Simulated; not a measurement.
# Fe₅Co₃: what the electrons do

Space group Im-3m; the calculation finds a residual pressure of about 19 GPa at this fixed cell; spin-polarised. Net moment 18.1 μB in the 8-atom cell of the calculation; not all magnetic orders were tried. So large a residual pressure suggests that the database cell is idealised or belongs to other conditions. The cell comes from a database of computed structures, not from a measurement.

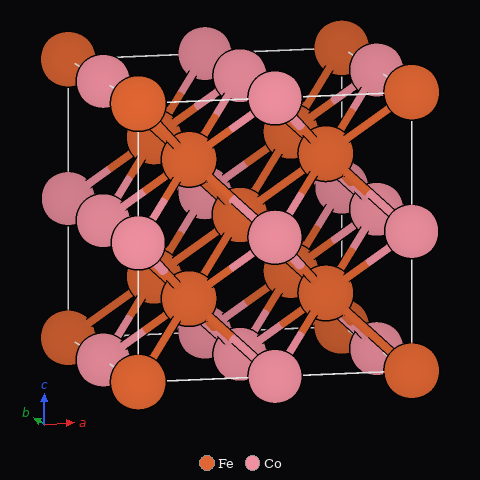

The conventional cell.

Input

```
crystal:
  lattice:
    - [-2.770908, 2.770908, 2.770908]
    - [2.770908, -2.770908, 2.770908]
    - [2.770908, 2.770908, -2.770908]
  atoms:
    - { symbol: Fe, position: [0.0, 0.0, 0.0], spin: 4.0 }
    - { symbol: Fe, position: [0.0, 0.0, 0.5], spin: 4.0 }
    - { symbol: Fe, position: [0.0, 0.5, 0.0], spin: 4.0 }
    - { symbol: Fe, position: [0.5, 0.0, 0.0], spin: 4.0 }
    - { symbol: Fe, position: [0.5, 0.5, 0.5], spin: 4.0 }
    - { symbol: Co, position: [0.0, 0.5, 0.5], spin: 3.0 }
    - { symbol: Co, position: [0.5, 0.5, 0.0], spin: 3.0 }
    - { symbol: Co, position: [0.5, 0.0, 0.5], spin: 3.0 }
magnetization:
  spin_polarized: true
basis:
  ecutwfc: 500
  fft_grid_basis: typed
kpoints:
  mp_grid: { grid: [10, 10, 10] }
hamiltonian:
  xc: pbe
  pseudopotentials: { kind: paw }
scf:
  occupations: { method: gaussian, width: 0.05 }
output:
  forces: true
  stress: true
  eigenvalues: true
  bader: true
  write_density: true
  volumetric_format: npy
  populations: true
  elf: true
```

Command:

```sh
dft run input.yaml --threads 2 --pin off --max-ram 4096MiB --backend cpu --events-out ev --progress --plain --runs-dir out
```

The picture shows the conventional cell (a = 5.54 Å, b = 5.54 Å, c = 5.54 Å, α = 90.00°, β = 90.00°, γ = 90.00°).

Theory: DFT PBE, scalar-relativistic, plane waves, PAW.

Core electrons are frozen (PAW), so the maps are meaningful between the atoms, not at the nuclei.

Part 1: Bonding charge

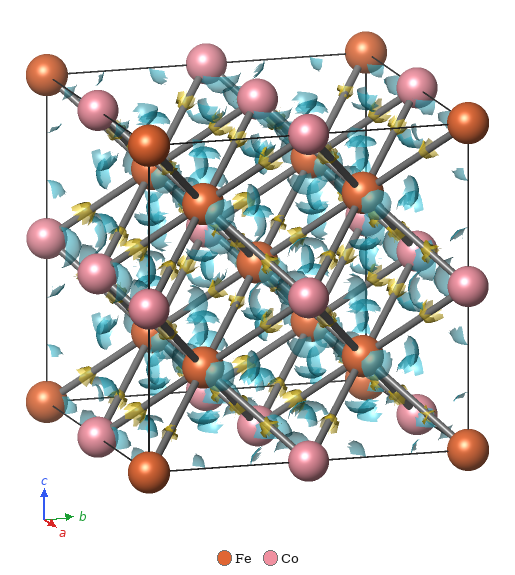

Density of the crystal less the sum of free-atom densities: yellow surfaces at +0.03 and cyan ones at −0.03 e/Å³, in the conventional cell seen slightly off an axis (the regions close to the nuclei are left out). Cores are masked to 0.9 Å (Fe) and 0.8 Å (Co).

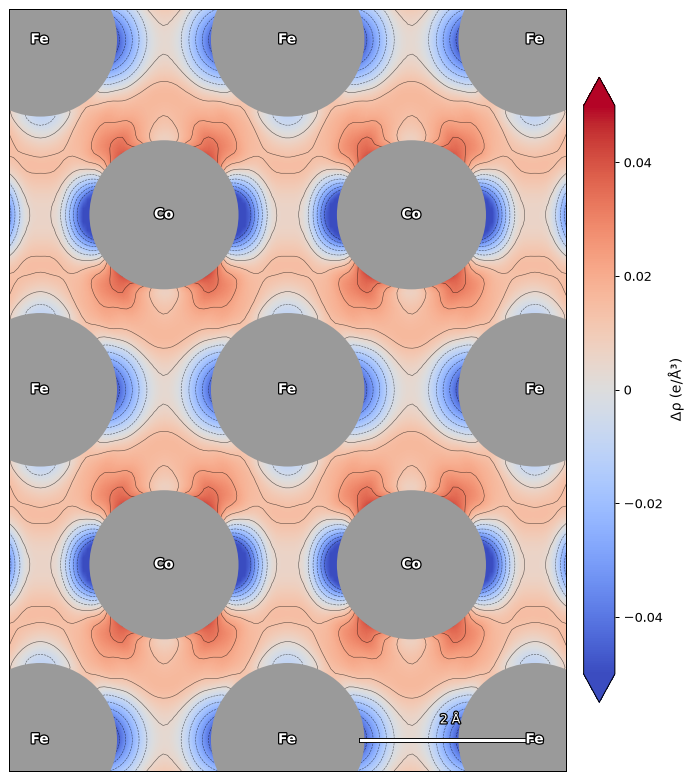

The same field as a map on the (101) plane of the conventional cell, with grey discs over the atomic cores.

Question: Read the map: where is density gained and where lost?

Answer: Fe–Fe (2.40 Å): Δρ is +0.03 e/Å³ at the midpoint (this contact isn't in the plane drawn).
Co–Fe (2.40 Å): Δρ is +0.02 e/Å³ at the midpoint.
Co–Co (2.77 Å): Δρ is +0.006 e/Å³ at the midpoint.
Over the whole cell, outside the masked cores, the largest gain lies at the edge of the masked cores of Fe and Co, and the largest loss lies at the edge of the masked core of Co.
The rearranged charge, half the integral of |Δρ|, is about 0.11 e an atom.
Bader charges: Fe −0.01 to +0.16 and Co −0.20 e. Among metals such charges hang on how the charge between the atoms is shared out.

Part 2: States by energy

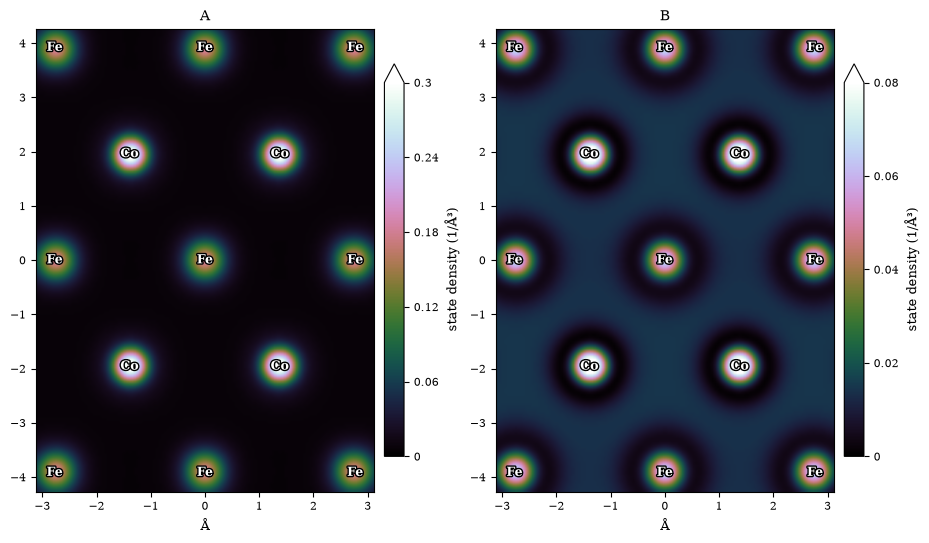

Fe₅Co₃: densities of the states in two energy windows, on the (011) plane of the conventional cell.

Question: The windows, about the Fermi level, are −9.4 to −6.3 eV and −6.3 to −3.1 eV. Which panel shows which?

Answer: Panel A: −6.3 to −3.1 eV, the middle third of the occupied valence band, mainly Fe 3d (50 %), Co 3d (35 %) and Fe 4s (10 %).
Panel B: −9.4 to −6.3 eV, the lower third of the occupied valence band, mainly Fe 4s (55 %) and Co 4s (35 %).
The characters are Löwdin shares on a minimal set of atomic orbitals.

Part 3: Another level of theory

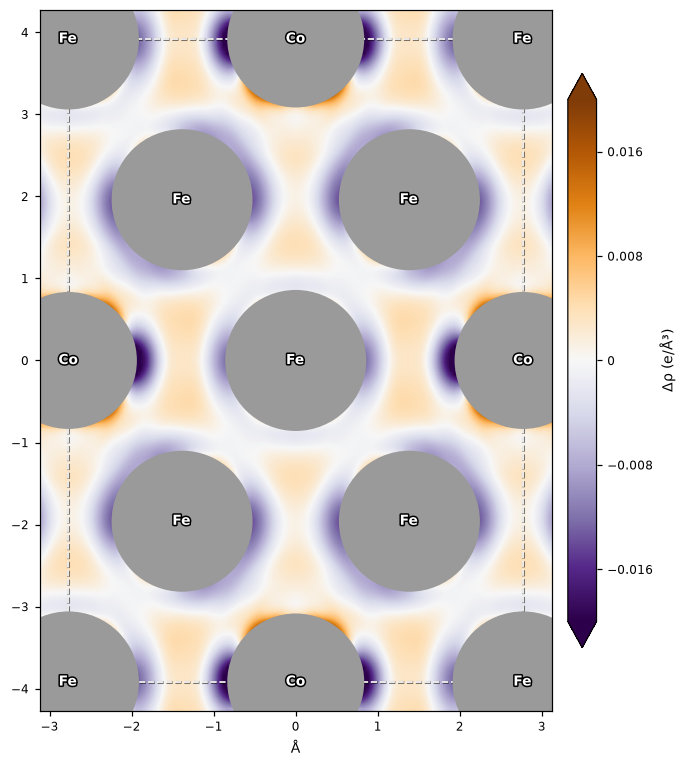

Fe₅Co₃: difference of two self-consistent densities at the same geometry, ρ(r2SCAN) − ρ(PBE), on the (110) plane of the conventional cell. Grey discs cover the cores, where the PAW densities can't be compared. Cores are masked to 0.9 Å (Fe) and 0.8 Å (Co).

Both runs: unnamed code, scalar-relativistic, plane waves and PAW, same cutoff, k-points and PAW files (made with PBE).

Question: What differs between the two levels of theory?

Answer: Against PBE, and outside the masked cores, the largest gain lies at the edge of the masked core of Co, and the largest loss lies at the edge of the masked core of Co.
- Bader charges are Fe −0.01 to +0.16 and Co −0.20 e with PBE and Fe −0.03 to +0.20 and Co −0.26 e with r2SCAN. Among metals such charges hang on how the charge between the atoms is shared out.
- At this volume the pressure is 19 GPa with PBE and 16 GPa with r2SCAN.
- The integrated |spin density| goes from 19.0 to 20.9 μB in the cell of the calculation, and part of the map comes from this change.

Part 4: Change of volume

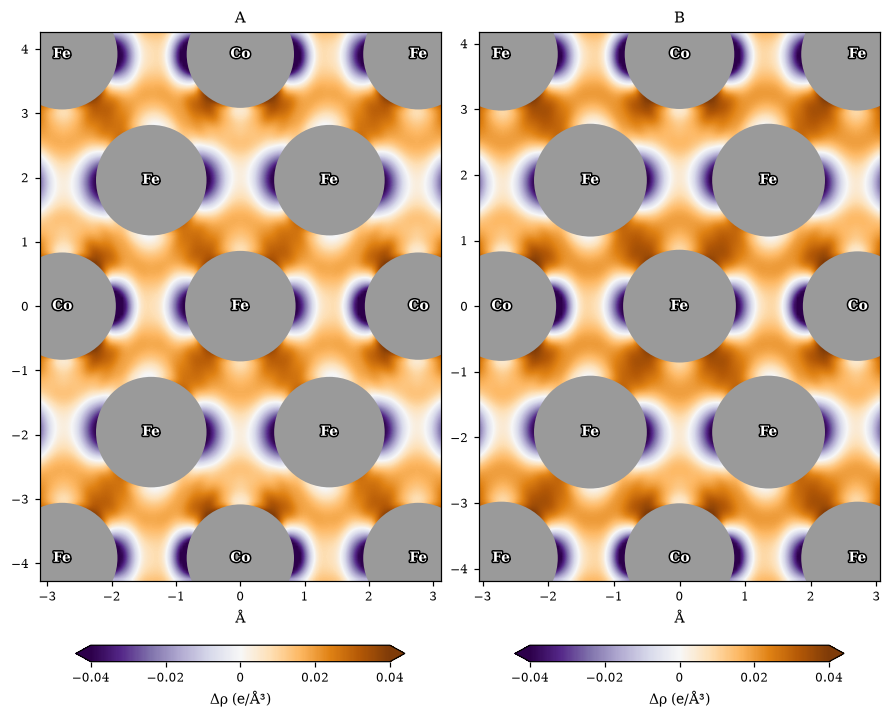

Fe₅Co₃: deformation density on the (110) plane of the conventional cell at two volumes, with the same fractional coordinates and one colour scale. Grey discs cover the cores. Panel B has 94 % of the volume of panel A.

Question: How do bonds, bonding charge and pressure respond to this change of volume?

Answer: From A to B, Fe–Fe goes from 2.40 to 2.35 Å, and Δρ at its midpoint from +0.028 to +0.032 e/Å³. From A to B, Co–Fe goes from 2.40 to 2.35 Å, and Δρ at its midpoint from +0.02 to +0.03 e/Å³. The pressure is 19 GPa in A and 39 GPa in B. The rearranged charge is 0.11 e an atom in A and 0.11 e in B. The net moment is 18.12 μB a cell in A and 17.62 μB in B.

Part 5: Putting it together

The two pressures give a mean stiffness −ΔP/Δln V of about 311 GPa over this range, with the atoms held at their fractional positions.

Time and hardware: 4 timed runs behind this (inputs of 8 atoms) took 73 s to 5 min of wall time each, on 2 threads of Arm Neoverse N1. The hosts were shared, and the program was a development build.
